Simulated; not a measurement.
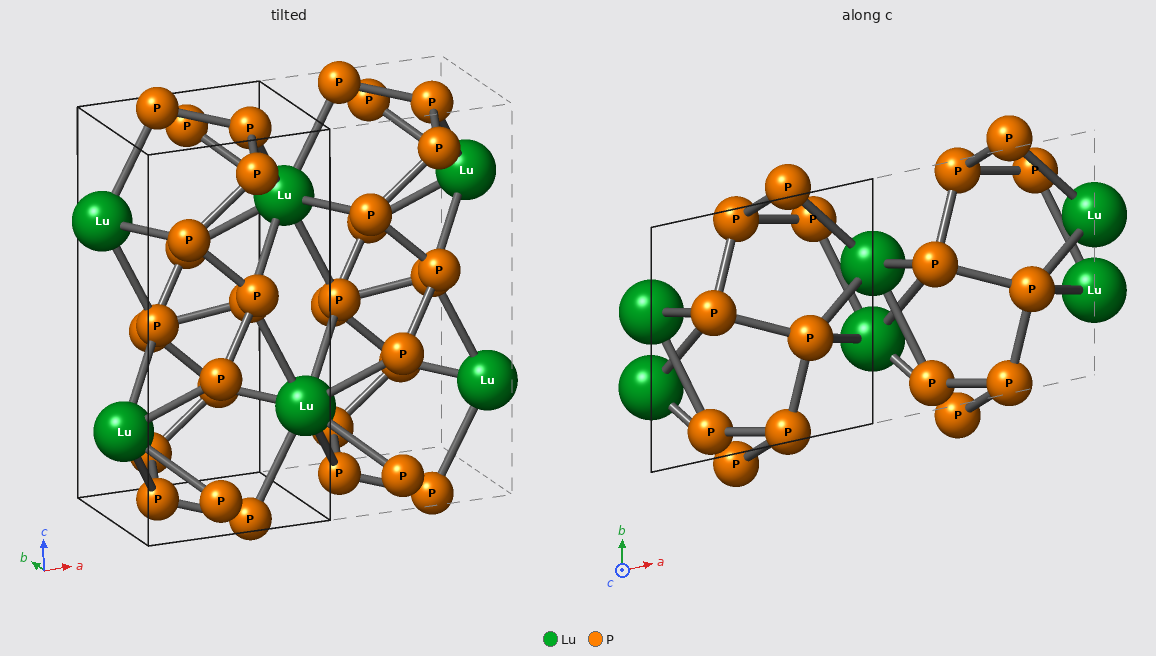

View slightly off an axis and along the c axis, drawn as a ball-and-stick model. One conventional unit cell is drawn solid; the view covers 2×1×1 cells.

Explain the picture.

The structure is one of LuP5. Its lattice is primitive triclinic, its space group P-1 (No. 2). One cell contains 2 Lu, 10 P, 12 atoms in all. Lu is linked to eight P. Counting contacts within bonding distance, the coordination numbers are P 4. The bonds build a three-dimensional framework.

The model was built from a structure listed in the Materials Project. The cell was then strained or its atoms displaced on purpose. A calculation with the program used it as input.

Time and hardware: the PBE single point behind this (12 atoms in its input) took 23 s (wall time) on 4 threads of Arm Neoverse V1, with a peak memory of 1.2 GiB. The host was shared, and the program was a development build.
